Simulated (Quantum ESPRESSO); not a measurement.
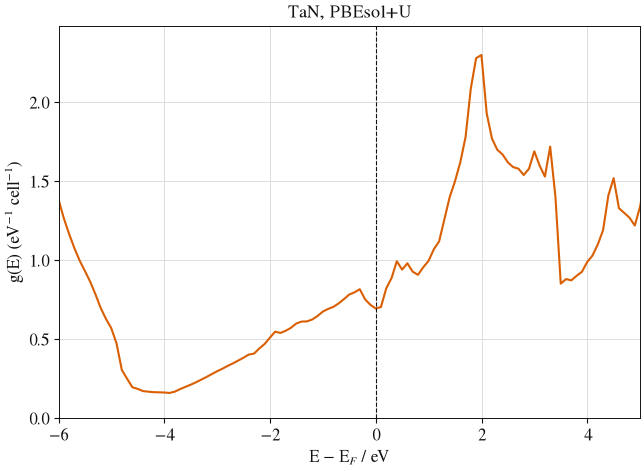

Density of states. Energies are counted from the Fermi level.

Input of the run:

pw.in:
```
&CONTROL
  calculation = 'scf'
  prefix = 'pwscf'
  outdir = './tmp'
  pseudo_dir = './pseudo'
  tprnfor = .true.
  tstress = .true.
  disk_io = 'low'
/
&SYSTEM
  ibrav = 0
  nat = 2
  ntyp = 2
  ecutwfc = 56
  ecutrho = 448
  nbnd = 18
  occupations = 'smearing'
  smearing = 'fd'
  degauss = 0.00367493
/
&ELECTRONS
  conv_thr = 4d-10
  electron_maxstep = 120
  mixing_beta = 0.3
/
ATOMIC_SPECIES
Ta   180.9479 ta_pbesol_v1.uspp.F.UPF
N     14.0070 n_pbesol_v1.2.uspp.F.UPF
CELL_PARAMETERS bohr
   0.0000000000    4.1787948431    4.1787948431
   4.1787948431    0.0000000000    4.1787948431
   4.1787948431    4.1787948431    0.0000000000
ATOMIC_POSITIONS bohr
Ta     4.1787948431    4.1787948431    4.1787948431
N      0.0000000000    0.0000000000    0.0000000000
K_POINTS automatic
10 10 10 0 0 0
HUBBARD {ortho-atomic}
U Ta-5d 6.0
```

nscf.in:
```
&CONTROL
  calculation = 'nscf'
  prefix = 'pwscf'
  outdir = './tmp'
  pseudo_dir = './pseudo'
  disk_io = 'low'
/
&SYSTEM
  ibrav = 0
  nat = 2
  ntyp = 2
  ecutwfc = 56
  ecutrho = 448
  nbnd = 18
  occupations = 'tetrahedra_opt'
/
&ELECTRONS
  conv_thr = 1d-08
  electron_maxstep = 120
  mixing_beta = 0.3
  startingwfc = 'random'
/
ATOMIC_SPECIES
Ta   180.9479 ta_pbesol_v1.uspp.F.UPF
N     14.0070 n_pbesol_v1.2.uspp.F.UPF
CELL_PARAMETERS bohr
   0.0000000000    4.1787948431    4.1787948431
   4.1787948431    0.0000000000    4.1787948431
   4.1787948431    4.1787948431    0.0000000000
ATOMIC_POSITIONS bohr
Ta     4.1787948431    4.1787948431    4.1787948431
N      0.0000000000    0.0000000000    0.0000000000
K_POINTS automatic
15 15 15 0 0 0
HUBBARD {ortho-atomic}
U Ta-5d 6.0
```

projwfc.in:
```
&PROJWFC
  prefix = 'pwscf'
  outdir = './tmp'
  filpdos = 'p'
  Emin = 7
  Emax = 32
  DeltaE = 0.05
/
```

System: rocksalt TaN, space group Fm-3m, 2 atoms in the primitive cell.

Quantum ESPRESSO 7.5; PBEsol, Ta d U = 6 eV, GBRV 1.5 PBEsol, no spin polarisation, no spin-orbit coupling, 10×10×10 k mesh in the self-consistent step, 762 eV cutoff, Fermi-Dirac smearing of 0.05 eV.

> Metal or insulator, and how many states lie at the Fermi level?

It is a metal. The density of states at the Fermi level is about 0.74 per eV and cell (mean within 0.25 eV), or 0.37 per atom.

The density of states was taken with the optimised tetrahedron method. U without spin polarisation on a metal has little footing. Spin-orbit coupling is left out, which matters for Ta. The k mesh is thin for a metal, so its Fermi level is uncertain. The cell is at −5 GPa in this functional. The usual form of TaN is the ε phase (P-62m).

The Quantum ESPRESSO run behind this (2 atoms in its input) needed 25 s of wall time on 2 MPI ranks of Arm Neoverse V2. The host was shared, so the time is rough.
